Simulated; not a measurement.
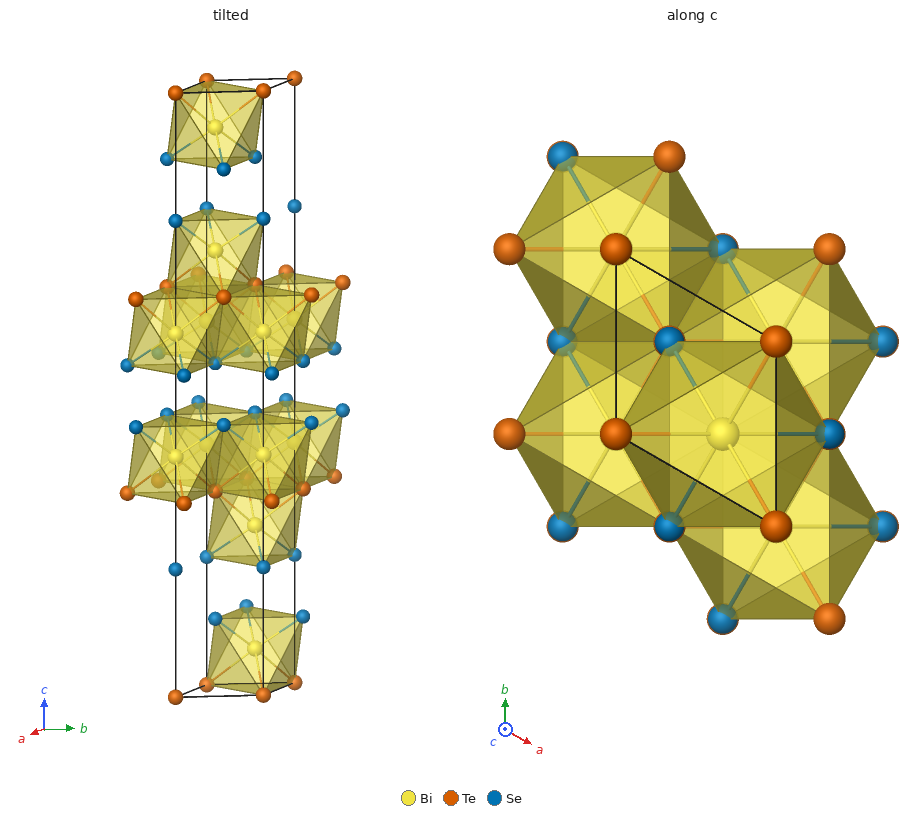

A polyhedral rendering, viewed slightly off an axis and along the c axis. The parallelepiped is the conventional unit cell. A few atoms beyond the faces are included.

The composition is Bi2TeSe2.

Question: What are the neighbours of Bi?

Answer: Three Se and three Te in an octahedral arrangement.

Question: What extended units do the bonds make?

Answer: The contacts within bonding distance build Bi2TeSe2 layers parallel to (001).

Origin of the cell: a structure as deposited in the Crystallography Open Database. The cell was then strained or its atoms displaced on purpose. It was the input of a calculation with the program.

At this level of theory the run's own cell isn't at rest (forces up to 1.9 eV/Å), so its distances can differ from those at equilibrium, the more so the softer the solid.

Cost: the r2SCAN single point behind this (5 atoms in its input) needed 47 s on one thread of Arm Neoverse V1, with a peak memory of 0.86 GiB. The host was shared with other jobs. The program was a development build.
